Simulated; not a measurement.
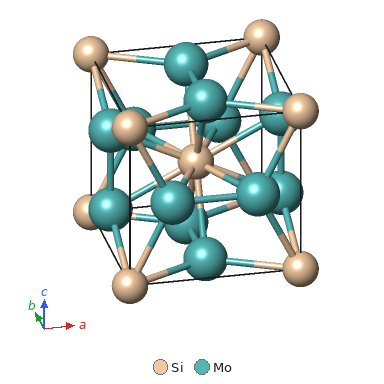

The image is a ball-and-stick drawing of a crystal, viewed from a general direction. The edges of the conventional unit cell are marked. Cell: a = 4.884 Å, b = 4.884 Å, c = 4.884 Å, α = 90.00°, β = 90.00°, γ = 90.00°.

Give a description of the structure.

The stoichiometry is SiMo3. It takes space group Pm-3n (No. 223) on a primitive cubic lattice. Among the common structure types it is Cr₃Si (A15) type. With Z = 2, the cell contains 2 Si, 6 Mo. About every Si there are twelve Mo at about 2.7 Å. Mo is coordinated by four Si and two Mo (about 2.7 Å to Si, 2.4 Å to Mo). Some metal-metal contacts may not be counted. The bonds build a three-dimensional framework.

Provenance: a structure as deposited in the Crystallography Open Database, scaled to 96.8 % of the listed volume. The picture shows the end point of a geometry optimisation with DFT, PAW plane waves, r2SCAN.

The run behind this (8 atoms in its input) took 83 s on 2 threads of Arm Neoverse V1, with a peak memory of 0.66 GiB. The host was shared, and the program was a development build.
